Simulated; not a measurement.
System: InGaSbP (interface cell).

```yaml
crystal:
  lattice:
    - [4.15650, 0.00000, 0.00006]
    - [0.00000, 5.87818, -0.00003]
    - [20.78273, -29.39039, 21.45660]
  atoms:
    - { symbol: In, position: [0.37682, 0.60133, 0.02464] }
    - { symbol: P, position: [0.89054, 0.33960, 0.02189] }
    - { symbol: In, position: [0.40452, 0.57241, 0.11910] }
    - { symbol: P, position: [0.89642, 0.33194, 0.12072] }
    - { symbol: In, position: [0.41611, 0.56041, 0.21678] }
    - { symbol: P, position: [0.91612, 0.31049, 0.21678] }
    - { symbol: In, position: [0.42771, 0.54921, 0.31446] }
    - { symbol: P, position: [0.93581, 0.29254, 0.31284] }
    - { symbol: In, position: [0.45541, 0.52272, 0.40892] }
    - { symbol: P, position: [0.94169, 0.28843, 0.41166] }
    - { symbol: Ga, position: [0.46701, 0.56118, 0.50660] }
    - { symbol: Sb, position: [0.93985, 0.32604, 0.51203] }
    - { symbol: Ga, position: [0.42752, 0.60012, 0.61450] }
    - { symbol: Sb, position: [0.94073, 0.32423, 0.61186] }
    - { symbol: Ga, position: [0.41612, 0.61295, 0.71678] }
    - { symbol: Sb, position: [0.91612, 0.35082, 0.71678] }
    - { symbol: Ga, position: [0.40473, 0.62293, 0.81906] }
    - { symbol: Sb, position: [0.89152, 0.37345, 0.82170] }
    - { symbol: Ga, position: [0.36522, 0.66298, 0.92696] }
    - { symbol: Sb, position: [0.89238, 0.37354, 0.92153] }
```

Level of theory: DFT PBEsol, scalar-relativistic, plane waves, PAW.

> What will maps of the valence pseudo-density and electron localisation function show?

In–P (2.54 Å): ρ is about 0.45 e/Å³ halfway; the ELF peaks at about 0.90 in the valence shell of P, 0.9 Å from its nucleus, and is about 0.55 at the midpoint.

> Metal or insulator at this level of theory?

It has no gap at the Fermi level in this calculation.

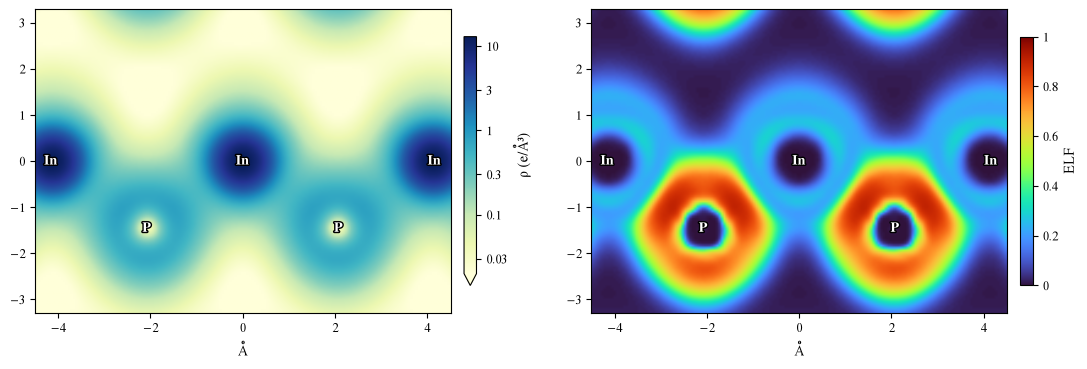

Computed valence pseudo-density and electron localisation function on the (001) plane of the calculation cell, in this order. 

In a PAW calculation such maps are meaningful between the atoms, not at the nuclei.

Cost: the PBEsol cell relaxation behind this (20 atoms in its input) took 33 min on 2 threads of Arm Neoverse V2, with a peak memory of 3 GiB. The command was `dft run input.yaml --threads 2 --pin off --max-ram 5120MiB --backend cpu --events-out ev --progress --plain --runs-dir out`. The host was shared, and the program was a development build.
